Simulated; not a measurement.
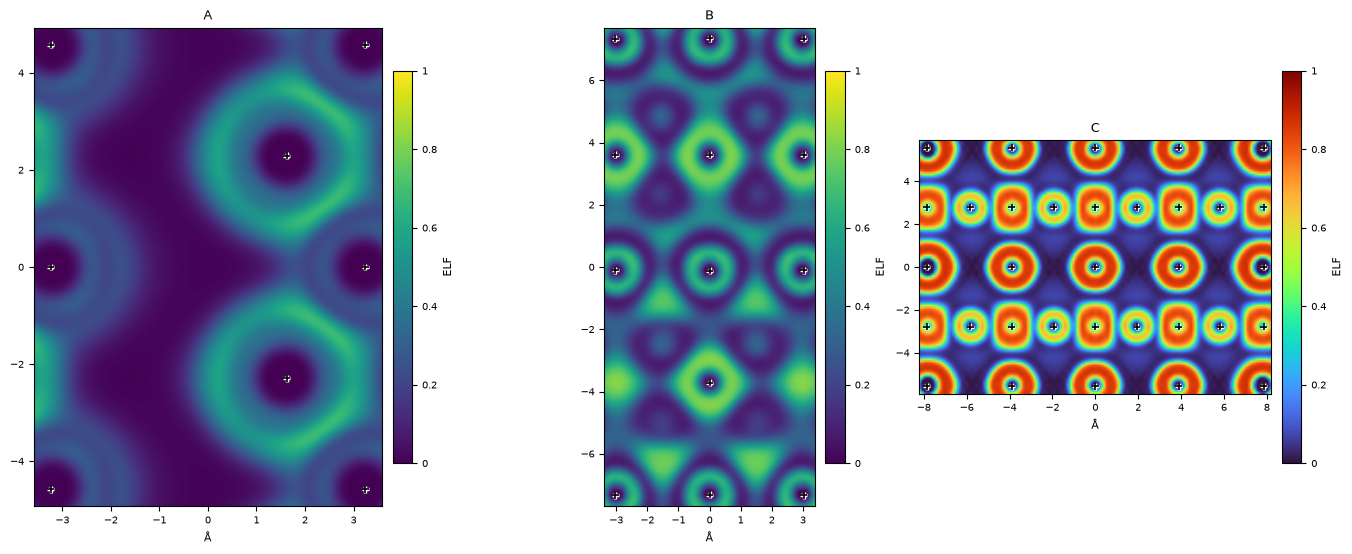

The electron localisation function of 3 systems, each on a plane through atoms (crosses mark nuclei in the plane).

The calculation used DFT r2SCAN, scalar-relativistic, plane waves, PAW.

System 1: BaSr3Ti4O12, the (11̄0) plane of the conventional cell. Space group P4/mmm; a structure from a database of computed crystals, not necessarily the ambient phase; computed without spin polarisation.

```
Ba Sr Ti O
1.0
     3.92903    0.00000    0.00000
     0.00000    3.92903    0.00000
     0.00000    0.00000   15.71628
Ba Sr Ti O
1 3 4 12
Direct
  0.00000 0.00000 0.00000
  0.00000 0.00000 0.25238
  0.00000 0.00000 0.50000
  0.00000 0.00000 0.74762
  0.50000 0.50000 0.12879
  0.50000 0.50000 0.37617
  0.50000 0.50000 0.62383
  0.50000 0.50000 0.87121
  0.00000 0.50000 0.13041
  0.00000 0.50000 0.37620
  0.00000 0.50000 0.62380
  0.00000 0.50000 0.86959
  0.50000 0.50000 0.00000
  0.50000 0.50000 0.25223
  0.50000 0.50000 0.50000
  0.50000 0.50000 0.74777
  0.50000 0.00000 0.13041
  0.50000 0.00000 0.37620
  0.50000 0.00000 0.62380
  0.50000 0.00000 0.86959
```

System 2: Ti8C5, the (100) plane of the conventional cell. Space group R-3m; a structure from a database of computed crystals, not necessarily the ambient phase; changed on purpose from its base cell (volume × 0.97, shape and atoms relaxed); computed pressure about 6 GPa in this cell; computed without spin polarisation.

```
Ti C
1.0
     6.06444    0.00000    0.00000
    -3.03222    5.25196    0.00000
     0.00000    0.00000   14.67571
Ti C
24 15
Direct
  0.16261 0.83739 0.08707
  0.82928 0.17072 0.42040
  0.49594 0.50406 0.75373
  0.16261 0.32522 0.08707
  0.82928 0.65855 0.42040
  0.49594 0.99189 0.75373
  0.67478 0.83739 0.08707
  0.34145 0.17072 0.42040
  0.00811 0.50406 0.75373
  0.99189 0.49594 0.24627
  0.65855 0.82928 0.57960
  0.32522 0.16261 0.91293
  0.50406 0.49594 0.24627
  0.17072 0.82928 0.57960
  0.83739 0.16261 0.91293
  0.50406 0.00811 0.24627
  0.17072 0.34145 0.57960
  0.83739 0.67478 0.91293
  0.00000 0.00000 0.24516
  0.66667 0.33333 0.57850
  0.33333 0.66667 0.91183
  0.66667 0.33333 0.08817
  0.33333 0.66667 0.42150
  0.00000 0.00000 0.75484
  0.83333 0.66667 0.16667
  0.50000 0.00000 0.50000
  0.16667 0.33333 0.83333
  0.33333 0.16667 0.16667
  0.00000 0.50000 0.50000
  0.66667 0.83333 0.83333
  0.83333 0.16667 0.16667
  0.50000 0.50000 0.50000
  0.16667 0.83333 0.83333
  0.33333 0.66667 0.16667
  0.00000 0.00000 0.50000
  0.66667 0.33333 0.83333
  0.00000 0.00000 0.00000
  0.66667 0.33333 0.33333
  0.33333 0.66667 0.66667
```

System 3: InSb, the (101) plane of the conventional cell. Space group F-43m.

```yaml
crystal:
  lattice:
    - [6.47820, 0.00000, 0.00000]
    - [0.00000, 0.00000, -6.47820]
    - [0.00000, 6.47820, 0.00000]
  atoms:
    - { symbol: In, position: [0.50000, 0.50000, 0.00000] }
    - { symbol: In, position: [0.00000, 0.50000, 0.50000] }
    - { symbol: In, position: [0.00000, 0.00000, 0.00000] }
    - { symbol: In, position: [0.50000, 0.00000, 0.50000] }
    - { symbol: Sb, position: [0.75000, 0.75000, 0.25000] }
    - { symbol: Sb, position: [0.25000, 0.75000, 0.75000] }
    - { symbol: Sb, position: [0.25000, 0.25000, 0.25000] }
    - { symbol: Sb, position: [0.75000, 0.25000, 0.75000] }
```

Match each panel to its system.

Panel A is system 3, InSb: the plane holds In and Sb. In–Sb (2.81 Å): the ELF peaks at about 0.70 between the atoms. Panel B is system 2, Ti8C5: the plane holds Ti and C. Panel C is system 1, BaSr3Ti4O12: the plane holds Ba, Sr, Ti and O. Ti–O (1.94 Å): the ELF peaks at about 0.85 in the valence shell of O, 0.6 Å from its nucleus, and is about 0.20 at the midpoint (no localised pair shows between them).

Wall time of the runs: r2SCAN single point (2 runs, 2 to 20 atoms), 19 s to 3.5 min each on 1 to 4 threads; r2SCAN fixed-volume relaxation (13 atoms), 3 min on 4 threads. They ran on various AMD EPYC, Arm Neoverse and Intel Xeon processors. Launch command of the longest: `dft run input.yaml --threads 4 --pin off --max-ram 10240MiB --backend cpu --events-out ev --progress --plain --runs-dir out`. This isn't a like-for-like benchmark. The hosts were shared with other jobs. The program was a development build.
